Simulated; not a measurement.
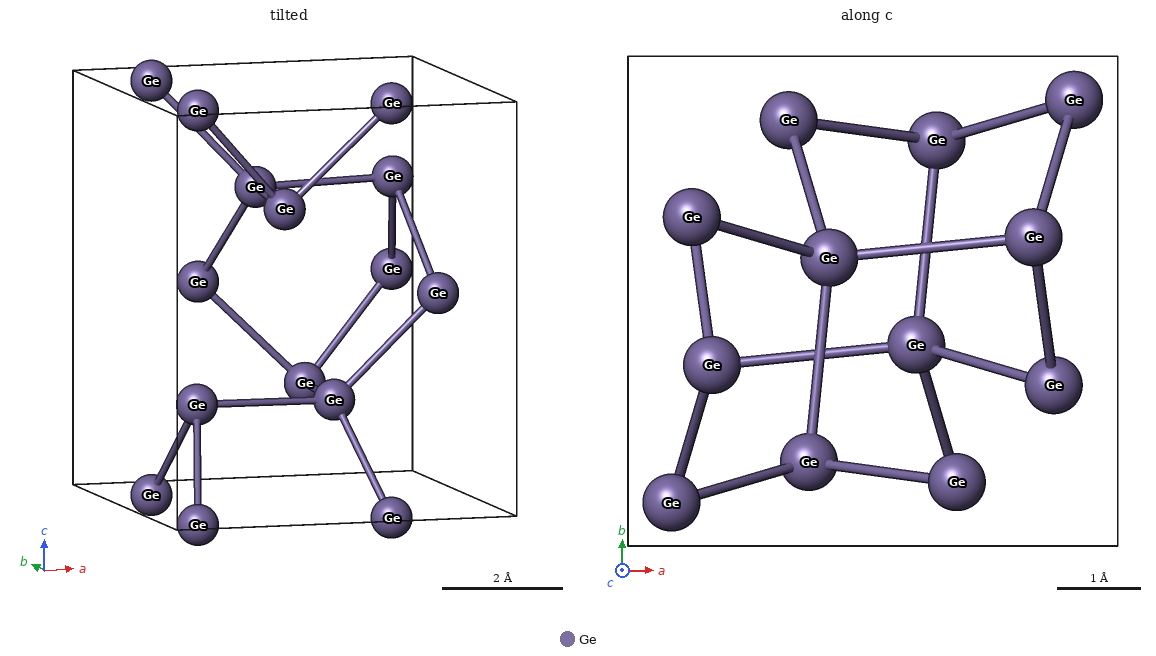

View slightly off an axis and along the c axis, drawn as a ball-and-stick model. The wireframe shows the conventional unit cell.

Ge, space group P4_32_12 (No. 96), a = 5.92 Å, b = 5.92 Å, c = 6.97 Å, α = 90.00°, β = 90.00°, γ = 90.00°.

Level of theory: DFT PBEsol, scalar-relativistic, plane waves, PAW. Settings were a 420 eV plane-wave basis, the zone sampled with 6×6×4 points, Gaussian smearing of 0.02 eV, no spin polarisation.

What is the electronic character?

Answer. A semiconductor at this level, with a gap of 0.45 eV on the k-mesh (the true edges may lie between mesh points, so the gap can be somewhat smaller).

Provenance: a structure as deposited in the Crystallography Open Database. The structure drawn was relaxed with DFT PBEsol, scalar-relativistic, plane waves, PAW.

A run of the PBEsol cell relaxation behind this (12 atoms in its input) took 43 s of wall time on 4 threads of Intel Xeon 6975P-C (Granite Rapids), with a peak memory of 1.2 GiB. The host was shared with other jobs. The program was a development build.
